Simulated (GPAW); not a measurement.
# SiO2 (Cristobalite) (P4_12_12) in GPAW: reference runs

Reference runs on SiO2 (Cristobalite): the cell as given.

Everything below comes from runs of GPAW 26.7.0. Logs are shortened: lines on timing, memory, paths and dates and some standing lists are left out, and cuts for length are marked. The log counts tension as positive stress, the text compression.

## (1) The crystal as given

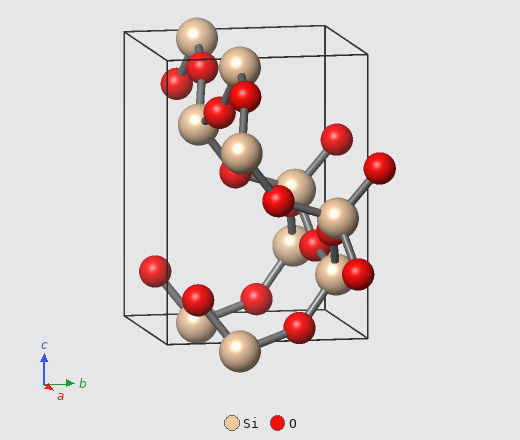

The structure, seen slightly off an axis (silicon light orange, oxygen red).

## (2) Single point, PBE

File run.py:

```python
from ase import Atoms
from ase.dft.bandgap import bandgap
from ase.io import write
from ase.units import Bohr, GPa
from gpaw import GPAW, PW
from gpaw.elf import elf_from_dft_calculation

atoms = Atoms(['Si', 'Si', 'Si', 'Si', 'O', 'O', 'O', 'O', 'O', 'O', 'O', 'O'],
              cell=[[4.982, 0.0, 0.0],
                    [0.0, 4.982, 0.0],
                    [0.0, 0.0, 6.963]],
              scaled_positions=[[0.79897, 0.20103, 0.75],
                                [0.70103, 0.70103, 0.5],
                                [0.20103, 0.79897, 0.25],
                                [0.29897, 0.29897, 0.0],
                                [0.10347, 0.23989, 0.82187],
                                [0.26011, 0.60347, 0.07187],
                                [0.89653, 0.76011, 0.32187],
                                [0.73989, 0.39653, 0.57187],
                                [0.60347, 0.26011, 0.92813],
                                [0.76011, 0.89653, 0.67813],
                                [0.39653, 0.73989, 0.42813],
                                [0.23989, 0.10347, 0.17813]],
              pbc=True)

calc = GPAW(mode=PW(800),
            xc='PBE',
            kpts={'size': (6, 6, 4), 'gamma': True},
            occupations={'name': 'fermi-dirac', 'width': 0.05},
            nbands=56,
            convergence={'density': 1e-05, 'energy': 1e-05},
            maxiter=150,
            txt='gpaw.txt')
atoms.calc = calc
energy = atoms.get_potential_energy()
forces = atoms.get_forces()
stress = atoms.get_stress()
calc.write('gs.gpw')
write('result.traj', atoms)
print(f'Energy: {energy:.6f} eV')
print('Forces (eV/A):')
print(forces.round(4))
print('Stress (GPa):', (stress / GPa).round(3))
print('Fermi level:', round(calc.get_fermi_level(), 4), 'eV')
print(f'Gap: {bandgap(calc)[0]:.4f} eV, direct: {bandgap(calc, direct=True)[0]:.4f} eV')

# fields on the real-space grid
write('density.cube', atoms, data=calc.get_pseudo_density() * Bohr**3)
write('potential.cube', atoms, data=calc.get_electrostatic_potential())
write('elf.cube', atoms, data=elf_from_dft_calculation(calc).data)
```

Potentials or basis: GPAW PAW data sets (gpaw-data 1.2.1), pw.

Command:

```
> OMP_NUM_THREADS=1 python run.py
```

gpaw.txt:

```text
__  _  _
 | _ |_)|_||  |
 |__||  | ||/\| - 26.7.0

Input parameters:
  mode=PW(ecut=800.0),
  convergence={'density': 1e-05, 'energy': 1e-05},
  kpts=MonkhorstPack(size=(6, 6, 4), gamma=True),
  maxiter=150,
  nbands=56,
  occupations=Occupations(name='fermi-dirac', width=0.05),
  xc=XC(name='PBE')

Diagonalizing LCAO Hamiltonian
Converting LCAO to pw mode
    .-----------.
   /|           |
  / |           |
 *  |    O   O  |
 | O|           |
 |  |      Sii  |
 |  |   O  O    |
 |  | Si      O |
 |  |           |
 |  .-----------.
 | /O O        /
 |/  Si       /
 *-----------*

Atoms  # Å, Bohr magnetons
|    | symbol |        x |        y |        z |    initial magnetic moments |
|----|--------|----------|----------|----------|-----------------------------|
|  0 |     Si | 3.980469 | 1.001531 | 5.222250 | ( 0.0000,  0.0000,  0.0000) |
|  1 |     Si | 3.492531 | 3.492531 | 3.481500 | ( 0.0000,  0.0000,  0.0000) |
|  2 |     Si | 1.001531 | 3.980469 | 1.740750 | ( 0.0000,  0.0000,  0.0000) |
|  3 |     Si | 1.489469 | 1.489469 | 0.000000 | ( 0.0000,  0.0000,  0.0000) |
|  4 |      O | 0.515488 | 1.195132 | 5.722681 | ( 0.0000,  0.0000,  0.0000) |
|  5 |      O | 1.295868 | 3.006488 | 0.500431 | ( 0.0000,  0.0000,  0.0000) |
|  6 |      O | 4.466512 | 3.786868 | 2.241181 | ( 0.0000,  0.0000,  0.0000) |
|  7 |      O | 3.686132 | 1.975512 | 3.981931 | ( 0.0000,  0.0000,  0.0000) |
|  8 |      O | 3.006488 | 1.295868 | 6.462569 | ( 0.0000,  0.0000,  0.0000) |
|  9 |      O | 3.786868 | 4.466512 | 4.721819 | ( 0.0000,  0.0000,  0.0000) |
| 10 |      O | 1.975512 | 3.686132 | 2.981069 | ( 0.0000,  0.0000,  0.0000) |
| 11 |      O | 1.195132 | 0.515488 | 1.240319 | ( 0.0000,  0.0000,  0.0000) |

Unit cell  # Å
| periodic |        x |        y |        z |  lengths |    angles |
|----------|----------|----------|----------|----------|-----------|
|      yes | 4.982000 | 0.000000 | 0.000000 | 4.982000 | 90.000000 |
|      yes | 0.000000 | 4.982000 | 0.000000 | 4.982000 | 90.000000 |
|      yes | 0.000000 | 0.000000 | 6.963000 | 6.963000 | 90.000000 |

Number of symmetries: 2
Symmetry operations  # r_c * U_cc + t_c -> r_c
|   | kind |            matrix            |
|---|------|------------------------------|
| 0 |  E   |  1, 0, 0,  0, 1, 0,  0, 0, 1 |
| 1 |  C2  |  0, 1, 0,  1, 0, 0,  0, 0,-1 |

BZ-sampling:
  Number of BZ points: 144
  Number of IBZ points: 47

  Monkhorst-Pack size: [6, 6, 4]
  Monkhorst-Pack shift: [0.08333333333333333, 0.08333333333333333, 0.125]

K-points  # in reciprocal-cell coordinates
|     |                                coordinates |     weight |
|-----|--------------------------------------------|------------|
|   0 | (  0.00000000,   0.00000000,   0.00000000) | 0.00694444 |
|   1 | (  0.00000000,   0.00000000,   0.25000000) | 0.01388889 |
|   2 | (  0.00000000,   0.00000000,   0.50000000) | 0.00694444 |
|   3 | (  0.16666667,  -0.16666667,  -0.25000000) | 0.01388889 |
|   4 | (  0.16666667,  -0.16666667,   0.00000000) | 0.01388889 |
|   5 | (  0.16666667,  -0.16666667,   0.25000000) | 0.01388889 |
|   6 | (  0.16666667,  -0.16666667,   0.50000000) | 0.01388889 |
|   7 | (  0.16666667,   0.00000000,  -0.25000000) | 0.02777778 |
|   8 | (  0.16666667,   0.00000000,   0.00000000) | 0.02777778 |
|   9 | (  0.16666667,   0.00000000,   0.25000000) | 0.02777778 |
| ... |                                            |            |
|  46 | (  0.50000000,   0.50000000,   0.50000000) | 0.00694444 |

Plane wave coefficients: 8920
Cutoff: 800.0 eV

Spin-components: 1 (collinear spins)
Bands:           56
Projectors:      60
Spin-degeneracy: 2
Datatype:        complex128

Parallelization:
  kpt:    1
  domain: 1
  band:   1

Density:
  Valence electrons: 64.0
  Components: 1
  Grid points: [35 35 48]
  Charge: 0.0  # |e|

Potential:
  Grid points: [35 35 48]

species:
  Si:
    name:    Silicon
    Z:       14.0
    valence: 4
    core:    10
    charge:  0.0  # [|e|]
    compensation charges:
      type: gauss
      rc: 0.33  # [Å]
      lmax: 2
    cutoffs:
      filter: 1.86  # [Å]
      core: 2.06  # [Å]
    projectors
    | kind |    occ | energy [eV] | rcut [Å] |
    |------|--------|-------------|----------|
    |   3s |  2.000 |     -10.812 |    1.058 |
    |   3p |  2.000 |      -4.081 |    1.058 |
    |    s |        |      16.399 |    1.058 |
    |    p |        |      23.130 |    1.058 |
    |    d |        |       0.000 |    1.058 |

    Using partial waves for Si as LCAO basis

  O:
    name:    Oxygen
    Z:       8.0
    valence: 6
    core:    2
    charge:  0.0  # [|e|]
    compensation charges:
      type: gauss
      rc: 0.21  # [Å]
      lmax: 2
    cutoffs:
      filter: 1.17  # [Å]
      core: 0.83  # [Å]
    projectors
    | kind |    occ | energy [eV] | rcut [Å] |
    |------|--------|-------------|----------|
    |   2s |  2.000 |     -23.961 |    0.688 |
    |   2p |  4.000 |      -9.029 |    0.598 |
    |    s |        |       3.251 |    0.688 |
    |    p |        |      18.182 |    0.598 |
    |    d |        |       0.000 |    0.619 |

    Using partial waves for O as LCAO basis

Reference energy: -47872.195410  # eV

eigensolver:
  PPCG
  Converge bands: occupied
  niter=2

density mixing:
  MSR1-Mixer
  Pratt-step length: 0.05
  Maximum mixing coefficient: 0.75
  Old densities: 10
  SVD Regularization: 0.005
  Good broyden scale: 1.0
  Trust region scale: 1.0
  Backstep threshold: 4.0
  History deletion threshold: 6.0
  Fourier metric: weight=20.0, sigma=0.015

occupation numbers:
  Fermi-Dirac:
    width: 0.0500  # eV

poisson solver:
  ecut: 6400.0  # eV

xc functional:
  name: PBE with 2 nearest neighbor stencil

convergence criteria:
[... 6 lines left out ...]
|iter     | |      energy | eigst |  dens |
|---------|-|-------------|-------|-------|
|iter:   1| | -106.496178 | +0.61 |       |
|iter:   2| | -104.032120 | -1.34 | -0.69 |
|iter:   3| |  -95.262519 | -0.54 | -0.73 |
|iter:   4| |  -95.368949 | -2.47 | -1.38 |
|iter:   5| |  -95.432839 | -3.15 | -1.66 |
|iter:   6| |  -95.433028 | -4.87 | -2.82 |
|iter:   7| |  -95.433062c| -5.52 | -3.26 |
|iter:   8| |  -95.433056c| -6.29 | -3.62 |
|iter:   9| |  -95.433057c| -7.74c| -4.21 |
|iter:  10| |  -95.433057c| -8.12c| -5.12c|

Converged in 10 steps
Energy contributions relative to reference atoms: (reference = -47872.195410)

Energy contributions:
  Kinetic:         129.248957
  Coulomb:        -119.331495
  Zero:              1.649760
  External:          0.000000
  Xc:             -107.000278
  Entropy:          -0.000000
  Spinorbit:         0.000000
  ----------------------------
  Free energy:     -95.433057
  Extrapolated:    -95.433057

dipole moment: (-0.000022, -0.000022, -14.831345)  # |e|*Ang

Fermi level: 1.519
Eigenvalues  # (at kpt = [0.000, 0.000, 0.000])
| band index |      eig [eV] | occ [0-2] |
|------------|---------------|-----------|
|          0 |       -19.129 |     2.000 |
|        ... |               |           |
|         24 |        -1.443 |     2.000 |
|         25 |        -0.980 |     2.000 |
|         26 |        -0.980 |     2.000 |
|         27 |        -0.857 |     2.000 |
|         28 |        -0.315 |     2.000 |
|         29 |         0.075 |     2.000 |
[... 8 lines left out ...]
|         38 |        10.355 |     0.000 |
|         39 |        11.529 |     0.000 |
|        ... |               |           |
|         55 |        16.067 |     0.000 |

Gap: 5.793 eV
Transition (v -> c):
  (s=0, k=0, n=31, [0.00, 0.00, 0.00]) -> (s=0, k=0, n=32, [0.00, 0.00, 0.00])
No difference between direct/indirect transitions

Forces  # eV/Ang
|        x |        y |        z |
|----------|----------|----------|
|  0.09787 | -0.09787 |  0.00001 |  # Si   0
| -0.09786 | -0.09786 |  0.00000 |  # Si   1
| -0.09787 |  0.09787 | -0.00001 |  # Si   2
|  0.09788 |  0.09788 |  0.00000 |  # Si   3
|  0.22464 | -0.10680 | -0.58729 |  # O    4
|  0.10618 |  0.22454 | -0.58735 |  # O    5
| -0.22466 |  0.10682 | -0.58733 |  # O    6
| -0.10617 | -0.22454 | -0.58735 |  # O    7
|  0.22454 |  0.10618 |  0.58735 |  # O    8
|  0.10682 | -0.22466 |  0.58733 |  # O    9
| -0.22454 | -0.10617 |  0.58735 |  # O   10
| -0.10680 |  0.22464 |  0.58729 |  # O   11

Stress tensor  # eV/Ang^3
|         x |         y |         z |
|-----------|-----------|-----------|
| -0.057615 | -0.000000 |  0.000000 |
| -0.000000 | -0.057615 | -0.000000 |
|  0.000000 | -0.000000 | -0.063122 |

# Writing to gs.gpw (mode='')
```

stdout:

```text
Energy: -95.433057 eV
Forces (eV/A):
[[ 0.0979 -0.0979  0.    ]
 [-0.0979 -0.0979  0.    ]
 [-0.0979  0.0979 -0.    ]
 [ 0.0979  0.0979  0.    ]
 [ 0.2246 -0.1068 -0.5873]
 [ 0.1062  0.2245 -0.5874]
 [-0.2247  0.1068 -0.5873]
 [-0.1062 -0.2245 -0.5873]
 [ 0.2245  0.1062  0.5874]
 [ 0.1068 -0.2247  0.5873]
 [-0.2245 -0.1062  0.5873]
 [-0.1068  0.2246  0.5873]]
Stress (GPa): [ -9.231  -9.231 -10.113  -0.      0.     -0.   ]
Fermi level: 1.519 eV
Gap: 5.7927 eV, direct: 5.7927 eV
```

Wall time 8.1 min (1 thread of Arm Neoverse V2, shared host); peak memory 0.76 GiB.

What came out:

| Item | Value |
| --- | --- |
| Free energy | -95.4331 eV |
| Pressure | 9.5 GPa |
| Largest force | 0.638 eV/Å |
| Band gap on the k mesh | 5.79 eV, direct |

Forces on the atoms (eV/Å):
```
Si   0.098 -0.098  0.000
Si  -0.098 -0.098  0.000
Si  -0.098  0.098  0.000
Si   0.098  0.098  0.000
O    0.225 -0.107 -0.587
O    0.106  0.225 -0.587
O   -0.225  0.107 -0.587
O   -0.106 -0.225 -0.587
O    0.225  0.106  0.587
O    0.107 -0.225  0.587
O   -0.225 -0.106  0.587
O   -0.107  0.225  0.587
```

Levels at points of the mesh, in eV from the valence-band top:
| k point | band 28 | band 29 | band 30 | band 31 | band 32 | band 33 | band 34 | band 35 | band 36 | band 37 |
| --- | --- | --- | --- | --- | --- | --- | --- | --- | --- | --- |
| (0.00, 0.00, 0.00) | -1.21 | -0.66 | -0.27 | -0.27 | 0.00 | 5.79 | 8.86 | 8.86 | 9.30 | 9.30 |
| (0.00, 0.00, 0.50) | -0.79 | -0.52 | -0.52 | -0.40 | -0.40 | 7.03 | 7.03 | 9.50 | 9.50 | 9.68 |
| (0.50, 0.00, 0.00) | -1.03 | -0.65 | -0.65 | -0.48 | -0.48 | 7.84 | 7.84 | 9.31 | 9.31 | 9.83 |
| (0.50, 0.00, 0.50) | -0.99 | -0.94 | -0.94 | -0.17 | -0.17 | 8.19 | 8.19 | 8.97 | 8.97 | 9.32 |
| (0.50, 0.50, 0.00) | -1.35 | -0.60 | -0.60 | -0.56 | -0.56 | 8.79 | 8.79 | 8.92 | 8.92 | 9.91 |
| (0.50, 0.50, 0.50) | -1.37 | -0.64 | -0.64 | -0.64 | -0.64 | 9.30 | 9.30 | 9.30 | 9.30 | 9.89 |

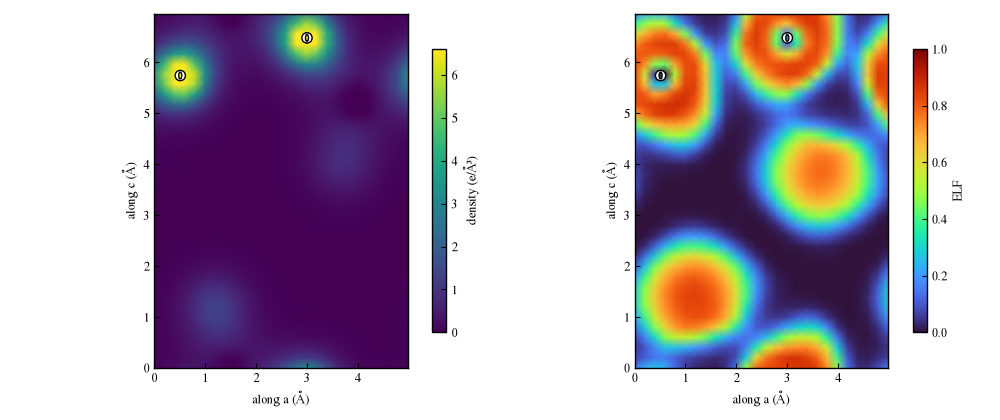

Density (left) and ELF (right) in the ac plane at y = 0.240 (fractional), which holds O. Only atoms in the plane are labelled; the density scale stops at 6.61 e/Å³. Both are smooth PAW fields of the valence electrons: close to the nuclei they are not physical.

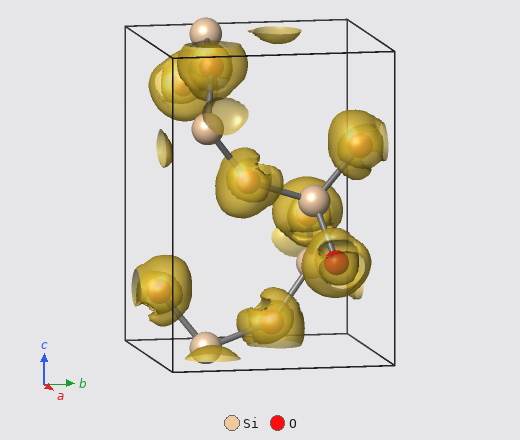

Surface of ELF = 0.82, just under the lower of the main maxima, in one cell; it is cut at the cell's faces.

ELF peaks at 0.89 beside O, off the lines to its neighbours, 0.6 Å from O; 0.88 in the shell around O, 0.6 Å from O.

Caveat: the cell was measured hot, at 340 K.
